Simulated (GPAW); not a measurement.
# Li2Se (Fm-3m) in GPAW: equation of state

How stiff is Li2Se in PBE, and what volume does it want? The cell is scaled to several volumes.

All numbers are computed with GPAW 26.7.0; they aren't measurements. Logs are shortened: lines on timing, memory, paths and dates and some standing lists are left out, and cuts for length are marked. The log counts tension as positive stress, the text compression.

## 1. The crystal as given

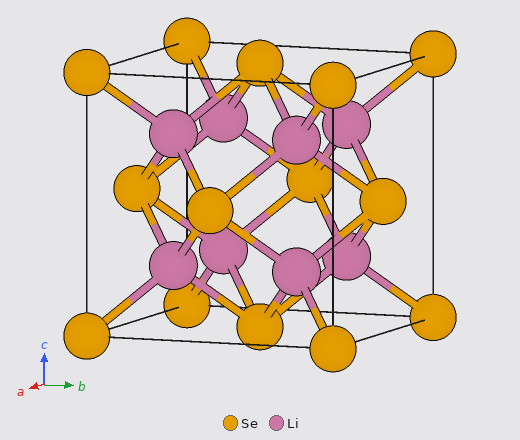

The structure, seen slightly off an axis (selenium amber, lithium pink).

## 2. Equation of state, PBE

Contents of run.py:

```python
from ase import Atoms
from ase.eos import EquationOfState
from ase.io import Trajectory
from ase.units import GPa
from gpaw import GPAW, PW

atoms = Atoms(['Se', 'Li', 'Li'],
              cell=[[0.0, 3.0025, 3.0025],
                    [3.0025, 0.0, 3.0025],
                    [3.0025, 3.0025, 0.0]],
              scaled_positions=[[0.0, 0.0, 0.0],
                                [0.75, 0.75, 0.75],
                                [0.25, 0.25, 0.25]],
              pbc=True)

traj = Trajectory('eos.traj', 'w')
volumes, energies = [], []
for x in [0.94, 0.96, 0.98, 1.0, 1.02, 1.04, 1.06]:
    a = atoms.copy()
    a.set_cell(atoms.cell * x**(1 / 3), scale_atoms=True)
    calc = GPAW(mode=PW(800),
                xc='PBE',
                kpts={'size': (8, 8, 8), 'gamma': True},
                occupations={'name': 'fermi-dirac', 'width': 0.05},
                nbands=12,
                convergence={'density': 1e-05, 'energy': 1e-05},
                maxiter=150,
                txt=f'eos-{x:.2f}.txt')
    a.calc = calc
    energies.append(a.get_potential_energy(force_consistent=True))
    volumes.append(a.get_volume())
    p = -a.get_stress()[:3].mean() / GPa
    calc.write(f'eos-{x:.2f}.gpw')
    traj.write(a)
    print(f'{x:.2f} {volumes[-1]:10.4f} A^3 {energies[-1]:14.6f} eV {p:9.3f} GPa', flush=True)

v0, e0, B = EquationOfState(volumes, energies, eos='birchmurnaghan').fit()
print(f'V0 = {v0:.4f} A^3, E0 = {e0:.6f} eV, B0 = {B / GPa:.2f} GPa')
```

Potentials or basis: GPAW PAW data sets (gpaw-data 1.2.1), pw.

Run with:

```sh
> OMP_NUM_THREADS=1 python run.py
```

Log:

```text
__  _  _
 | _ |_)|_||  |
 |__||  | ||/\| - 26.7.0

Input parameters:
  mode=PW(ecut=800.0),
  convergence={'density': 1e-05, 'energy': 1e-05},
  kpts=MonkhorstPack(size=(8, 8, 8), gamma=True),
  maxiter=150,
  nbands=12,
  occupations=Occupations(name='fermi-dirac', width=0.05),
  xc=XC(name='PBE')

Diagonalizing LCAO Hamiltonian
Converting LCAO to pw mode

                     Li

            Li

       Se

Atoms  # Å, Bohr magnetons
|   | symbol |        x |        y |        z |    initial magnetic moments |
|---|--------|----------|----------|----------|-----------------------------|
| 0 |     Se | 0.000000 | 0.000000 | 0.000000 | ( 0.0000,  0.0000,  0.0000) |
| 1 |     Li | 4.442881 | 4.442881 | 4.442881 | ( 0.0000,  0.0000,  0.0000) |
| 2 |     Li | 1.480960 | 1.480960 | 1.480960 | ( 0.0000,  0.0000,  0.0000) |

Unit cell  # Å
| periodic |        x |        y |        z |  lengths |    angles |
|----------|----------|----------|----------|----------|-----------|
|      yes | 0.000000 | 2.961921 | 2.961921 | 4.188788 | 60.000000 |
|      yes | 2.961921 | 0.000000 | 2.961921 | 4.188788 | 60.000000 |
|      yes | 2.961921 | 2.961921 | 0.000000 | 4.188788 | 60.000000 |

Number of symmetries: 48
Symmetry operations  # r_c * U_cc + t_c -> r_c
|    | kind |            matrix            |
|----|------|------------------------------|
|  0 |  σ   |  1, 0, 0,  1, 0,-1,  1,-1, 0 |
|  1 |  C2  |  1, 0, 0,  1,-1, 0,  1, 0,-1 |
|  2 |  E   |  1, 0, 0,  0, 1, 0,  0, 0, 1 |
|  3 |  σ   |  1, 0, 0,  0, 0, 1,  0, 1, 0 |
|  4 |  C4  |  1, 0,-1,  1, 0, 0,  1,-1, 0 |
|  5 |  S6  |  1, 0,-1,  1,-1, 0,  1, 0, 0 |
|  6 |  σ   |  1, 0,-1,  0, 1,-1,  0, 0,-1 |
|  7 |  C3  |  1, 0,-1,  0, 0,-1,  0, 1,-1 |
|  8 |  S6  |  1,-1, 0,  1, 0, 0,  1, 0,-1 |
|  9 |  C4  |  1,-1, 0,  1, 0,-1,  1, 0, 0 |
| 10 |  C3  |  1,-1, 0,  0,-1, 1,  0,-1, 0 |
| 11 |  σ   |  1,-1, 0,  0,-1, 0,  0,-1, 1 |
| 12 |  σ   |  0, 1, 0,  1, 0, 0,  0, 0, 1 |
| 13 |  C4  |  0, 1, 0,  0, 1,-1, -1, 1, 0 |
| 14 |  C3  |  0, 1, 0,  0, 0, 1,  1, 0, 0 |
| 15 |  S6  |  0, 1, 0, -1, 1, 0,  0, 1,-1 |
| 16 |  C2  |  0, 1,-1,  1, 0,-1,  0, 0,-1 |
| 17 |  σ   |  0, 1,-1,  0, 1, 0, -1, 1, 0 |
| 18 |  S4  |  0, 1,-1,  0, 0,-1,  1, 0,-1 |
| 19 |  C4  |  0, 1,-1, -1, 1, 0,  0, 1, 0 |
| 20 |  C3  |  0, 0, 1,  1, 0, 0,  0, 1, 0 |
| 21 |  σ   |  0, 0, 1,  0, 1, 0,  1, 0, 0 |
| 22 |  S6  |  0, 0, 1,  0,-1, 1, -1, 0, 1 |
| 23 |  C4  |  0, 0, 1, -1, 0, 1,  0,-1, 1 |
| 24 |  S4  |  0, 0,-1,  1, 0,-1,  0, 1,-1 |
| 25 |  C3  |  0, 0,-1,  0, 1,-1,  1, 0,-1 |
| 26 |  C2  |  0, 0,-1,  0,-1, 0, -1, 0, 0 |
| 27 |  S6  |  0, 0,-1, -1, 0, 0,  0,-1, 0 |
| 28 |  S4  |  0,-1, 1,  1,-1, 0,  0,-1, 0 |
| 29 |  C4  |  0,-1, 1,  0, 0, 1, -1, 0, 1 |
| 30 |  C2  |  0,-1, 1,  0,-1, 0,  1,-1, 0 |
| 31 |  σ   |  0,-1, 1, -1, 0, 1,  0, 0, 1 |
| 32 |  C3  |  0,-1, 0,  1,-1, 0,  0,-1, 1 |
| 33 |  S6  |  0,-1, 0,  0, 0,-1, -1, 0, 0 |
| 34 |  S4  |  0,-1, 0,  0,-1, 1,  1,-1, 0 |
| 35 |  C2  |  0,-1, 0, -1, 0, 0,  0, 0,-1 |
| 36 |  C2  | -1, 1, 0,  0, 1, 0,  0, 1,-1 |
| 37 |  S6  | -1, 1, 0,  0, 1,-1,  0, 1, 0 |
| 38 |  S4  | -1, 1, 0, -1, 0, 1, -1, 0, 0 |
| 39 |  C3  | -1, 1, 0, -1, 0, 0, -1, 0, 1 |
| 40 |  S6  | -1, 0, 1,  0, 0, 1,  0,-1, 1 |
| 41 |  C2  | -1, 0, 1,  0,-1, 1,  0, 0, 1 |
| 42 |  C3  | -1, 0, 1, -1, 1, 0, -1, 0, 0 |
| 43 |  S4  | -1, 0, 1, -1, 0, 0, -1, 1, 0 |
| 44 |  C2  | -1, 0, 0,  0, 0,-1,  0,-1, 0 |
| 45 |  i   | -1, 0, 0,  0,-1, 0,  0, 0,-1 |
| 46 |  σ   | -1, 0, 0, -1, 1, 0, -1, 0, 1 |
| 47 |  C2  | -1, 0, 0, -1, 0, 1, -1, 1, 0 |

BZ-sampling:
  Number of BZ points: 512
  Number of IBZ points: 29

  Monkhorst-Pack size: [8, 8, 8]
  Monkhorst-Pack shift: [0.0625, 0.0625, 0.0625]

K-points  # in reciprocal-cell coordinates
|     |                                coordinates |     weight |
|-----|--------------------------------------------|------------|
|   0 | (  0.00000000,   0.00000000,   0.00000000) | 0.00195312 |
|   1 | (  0.12500000,   0.12500000,   0.00000000) | 0.01171875 |
|   2 | (  0.12500000,   0.12500000,   0.12500000) | 0.01562500 |
|   3 | (  0.25000000,   0.12500000,   0.12500000) | 0.02343750 |
|   4 | (  0.25000000,   0.25000000,   0.00000000) | 0.01171875 |
|   5 | (  0.25000000,   0.25000000,   0.12500000) | 0.04687500 |
|   6 | (  0.25000000,   0.25000000,   0.25000000) | 0.01562500 |
|   7 | (  0.37500000,   0.25000000,  -0.37500000) | 0.04687500 |
|   8 | (  0.37500000,   0.25000000,   0.12500000) | 0.04687500 |
|   9 | (  0.37500000,   0.25000000,   0.25000000) | 0.04687500 |
| ... |                                            |            |
|  28 | (  0.50000000,   0.50000000,   0.50000000) | 0.00781250 |

Plane wave coefficients: 2698
Cutoff: 800.0 eV

Spin-components: 1 (collinear spins)
Bands:           12
Projectors:      11
Spin-degeneracy: 2
Datatype:        complex128

Parallelization:
  kpt:    1
  domain: 1
  band:   1

Density:
  Valence electrons: 8.0
  Components: 1
  Grid points: [28 28 28]
  Charge: 0.0  # |e|

Potential:
  Grid points: [28 28 28]

species:
  Se:
    name:    Selenium
    Z:       34.0
    valence: 6
    core:    28
    charge:  0.0  # [|e|]
    compensation charges:
      type: gauss
      rc: 0.27  # [Å]
      lmax: 2
    cutoffs:
      filter: 1.77  # [Å]
      core: 2.67  # [Å]
    projectors
    | kind |    occ | energy [eV] | rcut [Å] |
    |------|--------|-------------|----------|
    |   4s |  2.000 |     -17.277 |    0.847 |
    |   4p |  4.000 |      -6.512 |    1.005 |
    |    s |        |       9.935 |    0.847 |
    |    p |        |      20.699 |    1.005 |
    |    d |        |       0.000 |    0.847 |

    Using partial waves for Se as LCAO basis

  Li:
    name:    Lithium
    Z:       3.0
    valence: 1
    core:    2
    charge:  0.0  # [|e|]
    compensation charges:
      type: gauss
      rc: 0.33  # [Å]
      lmax: 2
    cutoffs:
      filter: 1.91  # [Å]
      core: 2.55  # [Å]
    projectors
    | kind |    occ | energy [eV] | rcut [Å] |
    |------|--------|-------------|----------|
    |   2s |  1.000 |      -2.874 |    1.058 |
    |   2p |  0.000 |      -1.090 |    1.058 |
    |    s |        |      24.337 |    1.058 |

    Using partial waves for Li as LCAO basis

Reference energy: -66509.107771  # eV

eigensolver:
  PPCG
  Converge bands: occupied
  niter=2

density mixing:
  MSR1-Mixer
  Pratt-step length: 0.05
  Maximum mixing coefficient: 0.75
  Old densities: 10
  SVD Regularization: 0.005
  Good broyden scale: 1.0
  Trust region scale: 1.0
  Backstep threshold: 4.0
  History deletion threshold: 6.0
  Fourier metric: weight=20.0, sigma=0.015

occupation numbers:
  Fermi-Dirac:
    width: 0.0500  # eV

poisson solver:
  ecut: 6400.0  # eV

xc functional:
  name: PBE with 2 nearest neighbor stencil

convergence criteria:
- Maximum integral of absolute [dens]ity change: 1e-05 electrons / valence electron
- Maximum [total energy] change in last 3 cyles: 1e-05 eV / valence electron
- Maximum integral of absolute [eigenst]ate change: 4e-08 eV^2 / valence electron
maximum number of iterations: 150

SCF iterations
|iter     | |      energy | eigst |  dens |
|---------|-|-------------|-------|-------|
|iter:   1| |  -11.126450 | -0.67 |       |
|iter:   2| |  -11.115840 | -2.52 | -1.01 |
|iter:   3| |  -11.066641 | -2.53 | -1.03 |
|iter:   4| |  -11.069733 | -3.53 | -1.59 |
|iter:   5| |  -11.069996 | -4.54 | -2.34 |
|iter:   6| |  -11.070045 | -5.85 | -2.90 |
|iter:   7| |  -11.070045c| -7.36 | -3.66 |
|iter:   8| |  -11.070045c| -8.23c| -4.85 |
|iter:   9| |  -11.070045c| -8.68c| -5.29c|

Converged in 9 steps
Energy contributions relative to reference atoms: (reference = -66509.107771)

Energy contributions:
  Kinetic:          16.846627
  Coulomb:         -16.055146
  Zero:             -0.033216
  External:          0.000000
  Xc:              -11.828310
  Entropy:          -0.000000
  Spinorbit:         0.000000
  ----------------------------
  Free energy:     -11.070045
  Extrapolated:    -11.070045

dipole moment: (-21.787338, -21.787338, -21.787338)  # |e|*Ang

Fermi level: 3.486
Eigenvalues  # (at kpt = [0.000, 0.000, 0.000])
| band index |      eig [eV] | occ [0-2] |
|------------|---------------|-----------|
|          0 |        -9.541 |     2.000 |
|          1 |         1.963 |     2.000 |
|          2 |         1.963 |     2.000 |
|          3 |         1.963 |     2.000 |
|          4 |         5.518 |     0.000 |
|          5 |         7.608 |     0.000 |
|          6 |         7.608 |     0.000 |
|          7 |         7.608 |     0.000 |
|          8 |        13.078 |     0.000 |
|          9 |        13.078 |     0.000 |
|         10 |        13.078 |     0.000 |
|         11 |        16.745 |     0.000 |

Gap: 2.938 eV
Transition (v -> c):
  (s=0, k=0, n=3, [0.00, 0.00, 0.00]) -> (s=0, k=24, n=4, [0.50, 0.50, 0.00])
Direct/indirect transitions are different
Direct gap: 3.555 eV
Transition at: (s=0, k=0, n=3, [0.00, 0.00, 0.00])

Stress tensor  # eV/Ang^3
|         x |         y |         z |
|-----------|-----------|-----------|
| -0.012214 | -0.000000 |  0.000000 |
| -0.000000 | -0.012214 |  0.000000 |
|  0.000000 |  0.000000 | -0.012214 |

# Writing to eos-0.96.gpw (mode='')
```

stdout:

```text
0.94    50.8870 A^3     -11.053739 eV     2.874 GPa
0.96    51.9697 A^3     -11.070045 eV     1.957 GPa
0.98    53.0524 A^3     -11.080450 eV     1.126 GPa
1.00    54.1351 A^3     -11.085504 eV     0.373 GPa
1.02    55.2178 A^3     -11.085711 eV    -0.310 GPa
1.04    56.3005 A^3     -11.081514 eV    -0.930 GPa
1.06    57.3832 A^3     -11.073326 eV    -1.493 GPa
V0 = 54.7202 A^3, E0 = -11.086188 eV, B0 = 34.39 GPa
```

eos-0.94.txt:

```text
SCF iterations
|iter     | |      energy | eigst |  dens |
|---------|-|-------------|-------|-------|
|iter:   1| |  -11.116643 | -0.65 |       |
|iter:   2| |  -11.104977 | -2.47 | -1.01 |
|iter:   3| |  -11.050715 | -2.51 | -1.04 |
|iter:   4| |  -11.053438 | -3.50 | -1.59 |
|iter:   5| |  -11.053690 | -4.52 | -2.33 |
[... 41 lines left out ...]
  (s=0, k=0, n=3, [0.00, 0.00, 0.00]) -> (s=0, k=24, n=4, [0.50, 0.50, 0.00])
Direct/indirect transitions are different
Direct gap: 3.647 eV
Transition at: (s=0, k=0, n=3, [0.00, 0.00, 0.00])

Stress tensor  # eV/Ang^3
|         x |         y |         z |
|-----------|-----------|-----------|
| -0.017937 |  0.000000 |  0.000000 |
|  0.000000 | -0.017937 |  0.000000 |
|  0.000000 |  0.000000 | -0.017937 |

# Writing to eos-0.94.gpw (mode='')
```

It took 1.7 min on 1 thread of Arm Neoverse V2, shared host; peak memory 0.3 GiB.

What came out:

- Equilibrium volume: 18.24 Å³/atom
- Bulk modulus: 34 GPa
- Pressure derivative of the bulk modulus: 3.9

Energy against volume, from the lowest point:
| volume (Å³/atom) | energy (meV/atom) |
| --- | --- |
| 16.962 | 10.66 |
| 17.323 | 5.22 |
| 17.684 | 1.75 |
| 18.045 | 0.07 |
| 18.406 | 0.00 |
| 18.767 | 1.40 |
| 19.128 | 4.13 |

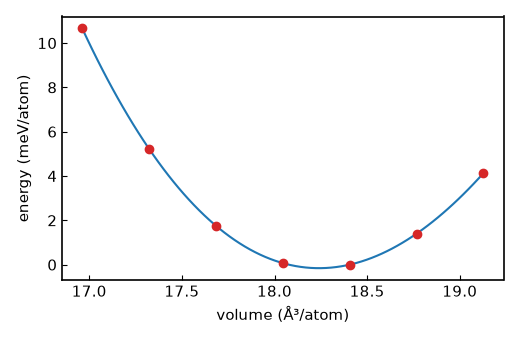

E(V) and its fit.

PBE usually gives volumes a little too large and moduli too small. Zero-point motion and thermal expansion aren't in these numbers.
